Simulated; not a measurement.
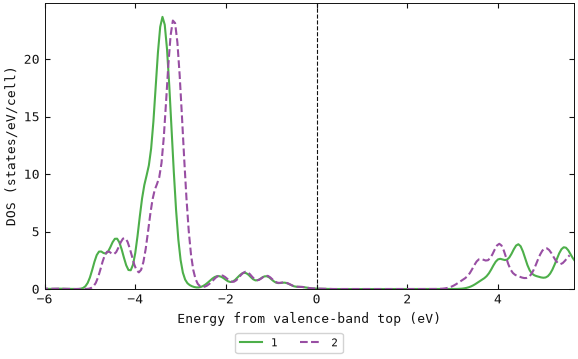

Total densities of states of CsPbF3, space group Pm-3m (No. 221), 5 atoms in the cell, hydrostatic strain +1.6%, by two methods on the same cell. The curves are built from the levels of the k mesh with Gaussians 0.3 eV wide, which also blur the band edges. Each is counted from its own valence-band top.

Which curve is which? The methods: r2SCAN, PBE.

Answer. 1 is r2SCAN; 2 is PBE. r2SCAN gives a gap of 3.40 eV and PBE gives a gap of 2.98 eV.

Settings. r2SCAN: DFT, r2SCAN, plane waves, PAW, no spin polarisation, 6×6×6 k mesh, 500 eV cutoff. PBE: DFT, PBE, plane waves, PAW, no spin polarisation, 6×6×6 k mesh, 420 eV cutoff, Fermi-Dirac smearing of 0.02 eV.

Spin-orbit coupling is left out, which matters for Pb.

Wall-clock times with 5 atoms in the input: PBE single point, 1.4 s; r2SCAN single point, 3.3 s. They ran on 4 threads of Arm Neoverse V1. Each time covers all that its run computed. The hosts were shared with other jobs. The program was a development build.
